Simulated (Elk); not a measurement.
Run report: MnCl2, single-point calculation (part 1 of 2)

System: MnCl2 (3 atoms in the cell).
Method: DFT, PBE, all-electron APW+lo, Dirac cores, scalar-relativistic bands, spin-polarised (Elk 11.2.3 (patched build)).

The structure derives from an entry of the Crystallography Open Database. It belongs to a series of runs on one base structure; here: magnetic structure factors without spin-orbit coupling, Elk.

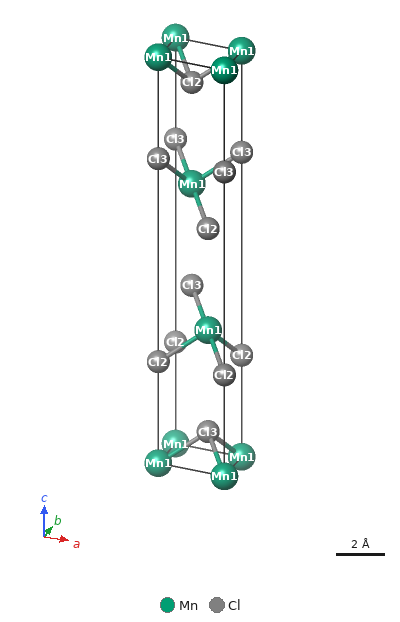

Fig. 1: The input geometry (ball-and-stick view of the cell 3 times as large as that of the calculation, set on its symmetry axes, seen slightly off an axis; atoms are numbered from 1 in the order of the input). An atom can appear more than once, as a periodic image. Near neighbours in the periodic cell (some may lie outside the picture): Mn has 6 Cl at 2.58 Å; Cl has 3 Mn at 2.58 Å.

Key numbers

- outcome: converged
- space group (tolerance 0.01 Å): R-3m (166)
- total energy: −2081.773240 hartree
- Fermi energy: 0.113911 hartree
- hardware: 2 threads of Arm Neoverse V2, 24 GiB of memory available, shared host
- wall time: 1.9 min (CPU time 3.6 min)
- peak memory: 0.17 GiB

The electronic state found may not be the lowest one.

Input (elk.in)
```
tasks
  0
  195
  196

xctype
  20

rgkmax
  7.5

gmaxvr
  14.0

lmaxapw
  9

lmaxo
  7

lmaxi
  2

nrmtscf
  1.5

nempty
  14

epspot
  1e-06

epsengy
  1e-05

maxscl
  160

lradstp
  4

swidth
  0.0029399

hmaxvr
  5.0

reducebf
  0.5

spinpol
  .true.

sppath
  './'

avec
  3.48276524769 2.01077545324 11.00450513234
  -3.48276524769 2.01077545324 11.00450513234
  0.00000000000 -4.02155090649 11.00450513234

atoms
  2
  'Mn.in'
  1
  0.000000000000 0.000000000000 0.000000000000   0.00000 0.00000 -0.50000
  'Cl.in'
  2
  0.250000000000 0.250000000000 0.250000000000   0.00000 0.00000 0.00000
  0.750000000000 0.750000000000 0.750000000000   0.00000 0.00000 0.00000

ngridk
  8 8 8
```

Species file Mn.in
```
 'Mn'                                       : spsymb
 'manganese'                                : spname
  -25.0000                                  : spzn
   100145.9370                              : spmass
  0.400000E-06    2.3400    42.5036    500    : rminsp, rmt, rmaxsp, nrmt
  10                                        : nstsp
   1   0   1   2.00000  T                   : nsp, lsp, ksp, occsp, spcore
   2   0   1   2.00000  T
   2   1   1   2.00000  T
   2   1   2   4.00000  T
   3   0   1   2.00000  F
   3   1   1   2.00000  F
   3   1   2   4.00000  F
   3   2   2   3.00000  F
   3   2   3   2.00000  F
   4   0   1   2.00000  F
   1                                        : apword
    0.1500   0  F                           : apwe0, apwdm, apwve
   0                                        : nlx
   6                                        : nlorb
   0   2                                    : lorbl, lorbord
    0.1500   0  F                           : lorbe0, lorbdm, lorbve
    0.1500   1  F
   1   2                                    : lorbl, lorbord
    0.1500   0  F                           : lorbe0, lorbdm, lorbve
    0.1500   1  F
   2   2                                    : lorbl, lorbord
    0.1500   0  F                           : lorbe0, lorbdm, lorbve
    0.1500   1  F
   0   2                                    : lorbl, lorbord
    0.1500   0  F                           : lorbe0, lorbdm, lorbve
   -3.1372   0  T
   1   2                                    : lorbl, lorbord
    0.1500   0  F                           : lorbe0, lorbdm, lorbve
   -1.9857   0  T
   2   2                                    : lorbl, lorbord
    0.1500   0  F                           : lorbe0, lorbdm, lorbve
   -0.2553   0  T
```

Species file Cl.in
```
 'Cl'                                       : spsymb
 'chlorine'                                 : spname
  -17.0000                                  : spzn
   64626.86550                              : spmass
  0.485071E-06    2.1400    34.3879    400    : rminsp, rmt, rmaxsp, nrmt
   7                                        : nstsp
   1   0   1   2.00000  T                   : nsp, lsp, ksp, occsp, spcore
   2   0   1   2.00000  T
   2   1   1   2.00000  T
   2   1   2   4.00000  T
   3   0   1   2.00000  F
   3   1   1   2.00000  F
   3   1   2   3.00000  F
   1                                        : apword
    0.1500   0  F                           : apwe0, apwdm, apwve
   0                                        : nlx
  4    : nlorb
   0   2                                    : lorbl, lorbord
    0.1500   0  F                           : lorbe0, lorbdm, lorbve
    0.1500   1  F
   1   2                                    : lorbl, lorbord
    0.1500   0  F                           : lorbe0, lorbdm, lorbve
    0.1500   1  F
   0   2                                    : lorbl, lorbord
    0.1500   0  F                           : lorbe0, lorbdm, lorbve
   -0.7601   0  T
   2   2
    0.3000   0  F
    0.3000   1  F
```

Launched with:
```bash
OMP_NUM_THREADS=2 elk
```

Standard output
```
┌─────────────────────────────────┐
│ Elk code version 11.2.3 started │
└─────────────────────────────────┘

Info(readinput): the functional depends on the density's gradient
 twice the muffin-tin radial points are taken where nrmtscf is not given

┌──────────────────┐
│ Current task : 0 │
└──────────────────┘

┌────────────────────┐
│ Current task : 195 │
└────────────────────┘

Info(sfacrho): density structure factors written to SFACRHO.OUT

 Energy window :   -1100000.000       1100000.000

┌────────────────────┐
│ Current task : 196 │
└────────────────────┘

Info(sfacmag): magnetic structure factors written to SFACMAG_j.OUT
 for magnetic components j =  1
 (this corresponds to the z-component of the magnetisation)

 Energy window :   -1100000.000       1100000.000

┌──────────────────┐
│ Elk code stopped │
└──────────────────┘
```

INFO.OUT (set-up, first and last loops)
```
┌─────────────────────────┐
│ Elk code version 11.2.3 │
└─────────────────────────┘

All units are atomic (Hartree, Bohr, etc.)

┌─────────────────────────────────────────────────┐
│ Ground-state run starting from atomic densities │
└─────────────────────────────────────────────────┘

Lattice vectors :
   3.482765248       2.010775453       11.00450513
  -3.482765248       2.010775453       11.00450513
   0.000000000      -4.021550906       11.00450513

Reciprocal lattice vectors :
  0.9020397386      0.5207928859      0.1903216071
 -0.9020397386      0.5207928859      0.1903216071
  0.2012646972E-16  -1.041585772      0.1903216071

Unit cell volume      :    462.3911836
Brillouin zone volume :   0.5364510013

Muffin-tin inner radius fraction :   0.1000000000E-01

Nuclei treated as point charges

Species : 1 (Mn)
 parameters loaded from : Mn.in
 name : manganese
 nuclear charge    :   -25.00000000
 electronic charge :    25.00000000
 atomic mass :    100145.9370
 muffin-tin radius :    2.340000000
 number of radial points in muffin-tin :    749
 inner part over the whole radius :   0.9885488982E-02
 number on inner part of muffin-tin    :    533
 approximate nuclear radius :   0.7074591925E-04
 number of mesh points to nuclear radius :    262
 atomic positions (lattice), magnetic fields (Cartesian) :
  1 :   0.00000000  0.00000000  0.00000000    0.00000000  0.00000000 -0.50000000

Species : 2 (Cl)
 parameters loaded from : Cl.in
 name : chlorine
 nuclear charge    :   -17.00000000
 electronic charge :    17.00000000
 atomic mass :    64626.86550
 muffin-tin radius :    2.140000000
 number of radial points in muffin-tin :    597
 inner part over the whole radius :   0.9679070192E-02
 number on inner part of muffin-tin    :    421
 approximate nuclear radius :   0.6305718926E-04
 number of mesh points to nuclear radius :    201
 atomic positions (lattice), magnetic fields (Cartesian) :
  1 :   0.25000000  0.25000000  0.25000000    0.00000000  0.00000000  0.00000000
  2 :  -0.25000000 -0.25000000 -0.25000000    0.00000000  0.00000000  0.00000000

Total number of atoms per unit cell :    3
Total muffin-tin volume :    135.7737367
 ratio of muffin-tin to unit cell volume :   0.2936339218

Spin treatment :
 spin-polarised
 global magnetic field (Cartesian) :    0.000000000       0.000000000       0.000000000
 collinear magnetisation in z-direction

Number of Bravais lattice symmetries :   12
Number of crystal symmetries         :   12
Crystal has inversion symmetry
Real symmetric eigensolver will be used

k-point grid :      8     8     8
k-point offset :    0.000000000       0.000000000       0.000000000
k-point set is reduced with full crystal symmetry group
Total number of k-points :       65

Muffin-tin radius times maximum |G+k| :    7.500000000
 using average radius
Maximum |G+k| for APW functions       :    3.398791541
Maximum (1/2)|G+k|²                   :    5.775891969
Maximum |G| for potential and density :    14.00000000
Constant for pseudocharge density :    8
 order of it for each species :   15  15
 order of it for pair densities of each species (exact exchange by exxq0 0: 16) :   13  10
Radial integration step length :    4

G-vector grid sizes :     54    54    54
Number of G-vectors :    21457

Maximum angular momentum used for
 APW functions            :    9
 outer part of muffin-tin :    7
 inner part of muffin-tin :    2

Total nuclear charge    :   -59.00000000
Total core charge       :    30.00000000
Total valence charge    :    29.00000000
Total excess charge     :    0.000000000
Total electronic charge :    59.00000000

Effective Wigner radius, rₛ :    1.232223938

Number of empty states         :     42
Total number of valence states :    114
Total number of core states    :     30

Third-order local-orbitals added for an l without core states : T
Total number of local-orbitals :     53

Exchange-correlation functional :     20     0     0
 Perdew-Burke-Ernzerhof, Phys. Rev. Lett. 77, 3865 (1996)
 gradient requirement :    1
 generalised gradient approximation (GGA)

Smearing type :    3
 Fermi-Dirac
Smearing width :   0.2939900000E-02
Effective electronic temperature (K) :    928.3469954

Mixing type :    3
 Broyden mixing, J. Phys. A: Math. Gen. 17, L317 (1984)

Kohn-Sham potential initialised from atomic data

┌──────────────────────────────┐
│ Self-consistent loop started │
└──────────────────────────────┘

┌─────────────────┐
│ Loop number : 1 │
└─────────────────┘

Energies :
 Fermi                       :    -0.68772096360803E-02
 sum of occupied eigenvalues :     -1206.6362421854
 electron kinetic            :      2101.4903124649
 core electron kinetic       :      1943.9487966594
 Coulomb                     :     -4075.0066590188
 Coulomb potential           :     -3159.1267196812
 nuclear-nuclear             :     -286.89571671190
 electron-nuclear            :     -4423.7083620218
 Hartree                     :      635.59741971492
 Madelung                    :     -2495.4432991782
 xc potential                :     -148.78919149921
 xc effective B-field        :    -0.36463918210981
 external B-field            :      0.0000000000000
 exchange                    :     -106.40932165454
 correlation                 :     -2.4401078018992
 electron entropic           :    -0.51058459301668E-03
 total energy                :     -2082.3662865949
 (external B-field energy excluded from total)

Charges :
 core                        :    30.00000000
 valence                     :    29.00000000
 interstitial                :    4.666581643
 muffin-tins (core leakage)
  species : 1 (Mn)
   atom 1                    :    23.36834919     ( -0.7653078189E-06)
  species : 2 (Cl)
   atom 1                    :    15.48253458     (  0.2231994319E-04)
   atom 2                    :    15.48253458     (  0.2231994319E-04)
 total in muffin-tins        :    54.33341836
 total calculated charge     :    58.99937489
 total charge                :    59.00000000
 error                       :   0.6251138515E-03

Moments :
 interstitial                :   0.3130993592
 muffin-tins
  species : 1 (Mn)
   atom 1                    :    4.340558673
  species : 2 (Cl)
   atom 1                    :   0.1543220990
   atom 2                    :   0.1543220990
 total in muffin-tins        :    4.649202871
 total moment                :    4.962302231

┌─────────────────┐
│ Loop number : 2 │
└─────────────────┘

Energies :
 Fermi                       :    -0.55373186204298E-02
 sum of occupied eigenvalues :     -1206.5606246560
 electron kinetic            :      2099.0256310068
 core electron kinetic       :      1942.4454245241
 Coulomb                     :     -4074.9786286361
 Coulomb potential           :     -3159.1503812264
 nuclear-nuclear             :     -286.89571671190
 electron-nuclear            :     -4423.6277480551
 Hartree                     :      635.54483613094
 Madelung                    :     -2495.4034380229
 xc potential                :     -146.22673876435
 xc effective B-field        :    -0.36525738541286
 external B-field            :      0.0000000000000
 exchange                    :     -106.40737301424
 correlation                 :     -2.4400178041261
 electron entropic           :    -0.47664758057418E-03
 total energy                :     -2084.8008650952
 (external B-field energy excluded from total)
```
